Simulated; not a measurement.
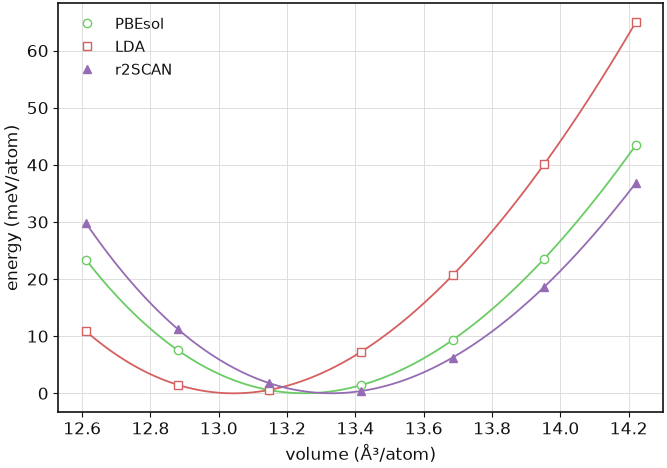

The picture above shows the energy against volume, with one curve for each functional, for Si₂Mo (space group I4/mmm).

Calculation: all-electron LAPW DFT, no spin polarisation; energies at scaled volumes of the given cell, shape and fractions fixed, counted from the fit's minimum, third-order Birch-Murnaghan fit. All runs: no spin polarisation.

- k mesh: 12×12×12
- occupations: Fermi–Dirac
- smearing width: 0.05 eV
- potentials: all electron LAPW, scalar relativistic

Give the values behind the plot as a table.

PBEsol:
```
volume (Å³/atom)  energy (meV/atom)
           12.61              23.34
           12.88               7.56
           13.15               0.55
           13.42               1.42
           13.68               9.34
           13.95              23.59
           14.22              43.50
```

LDA:
```
volume (Å³/atom)  energy (meV/atom)
           12.61              10.88
           12.88               1.51
           13.15               0.59
           13.42               7.24
           13.68              20.65
           13.95              40.11
           14.22              64.98
```

r2SCAN:
```
volume (Å³/atom)  energy (meV/atom)
           12.61              29.78
           12.88              11.26
           13.15               1.77
           13.42               0.38
           13.68               6.26
           13.95              18.64
           14.22              36.86
```

Limits of the calculation: the atomic fractions, and in a volume scan the shape, are frozen while scaling, which makes layered, chain and framework solids too stiff.

Wall time of the runs with 3 atoms in the input: LDA equation of state, 99 s; PBEsol equation of state, 1.7 min; r2SCAN equation of state, 2.4 min. They ran on 2 threads of Intel Xeon Platinum 8488C (Sapphire Rapids). The times give a sense of scale, and aren't a controlled comparison. The hosts were shared with other jobs. The program was a development build.
